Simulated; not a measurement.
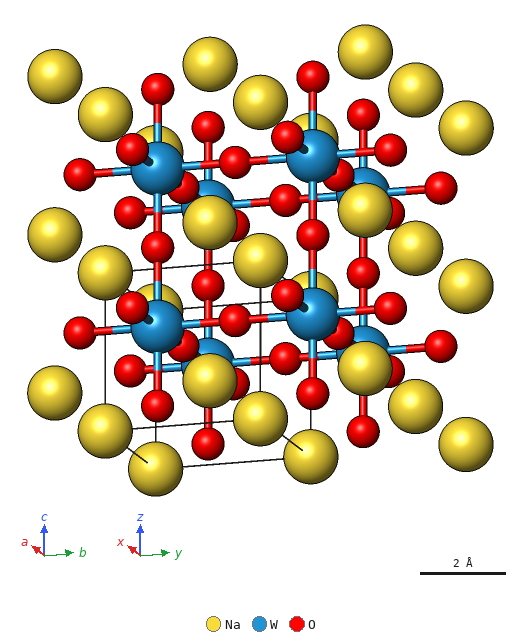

A scan of a crystal of NaWO3 (Pm-3m): the ratio of the cell's length along z to its lengths across, counted as 1 for the reference, is changed at fixed volume (a tetragonal or Bain path), with the atoms kept at their fractional coordinates. x, y and z are the Cartesian axes of the input. The picture shows the reference cell. A ball-and-stick model of the cell of the calculation, repeated 2 × 2 × 2 with one cell outlined, seen along the a axis, with a slight tilt.

Level of theory: DFT r2SCAN, scalar-relativistic, plane waves, PAW. Set-up: plane-wave cutoff 500 eV; k-point mesh 14 × 14 × 14; occupations gaussian; smearing width 0.15 eV; no spin polarisation. Energies (free energies at the smearing named) are counted from the cell as listed in its source, which wasn't relaxed.

```
CELL_PARAMETERS angstrom
3.85000 0.00000 0.00000
0.00000 3.85000 0.00000
0.00000 0.00000 3.85000
ATOMIC_POSITIONS crystal
Na 0.00000 0.00000 0.00000
W 0.50000 0.50000 0.50000
O 0.50000 0.50000 0.00000
O 0.00000 0.50000 0.50000
O 0.50000 0.00000 0.50000
```

Q: What energies does the calculation give (the relative ratio: 0.650, 0.707, 0.780, 0.850, 0.920, 0.960, 1.000, 1.050, 1.100, 1.200, 1.300, 1.414, 1.500)?

A:
| axial ratio over its reference value | energy change (meV/atom) |
| --- | --- |
| 0.650 | 3638 |
| 0.707 | 2101 |
| 0.780 | 936 |
| 0.850 | 352 |
| 0.920 | 82 |
| 0.960 | 18 |
| 1.000 | 0 |
| 1.050 | 24 |
| 1.100 | 90 |
| 1.200 | 313 |
| 1.300 | 634 |
| 1.414 | 1094 |
| 1.500 | 1497 |

The lowest computed point lies at the relative ratio 1.00 (0 meV/atom). The unrelaxed reference is under a pressure of 4.9 GPa. The distortion takes the space group from Pm-3m to P4/mmm. At the relative ratio 1.50 the cell of the drawing goes a 3.850 → 3.363 Å, b 3.850 → 3.363 Å, c 3.850 → 5.045 Å.

Limits of the set-up: an odd number of electrons was run without spin polarisation, which fails if the electron would localise.

Cost: 13 of the runs behind this (r2SCAN single point; inputs of 5 atoms) took 29 to 70 s of wall time each (median 54 s), on one thread of Arm Neoverse V1. Launch command: `dft run input.yaml --threads 1 --pin off --max-ram 2560MiB --backend cpu --events-out ev --progress --plain --runs-dir out`. The hosts were shared with other jobs. The program was a development build.
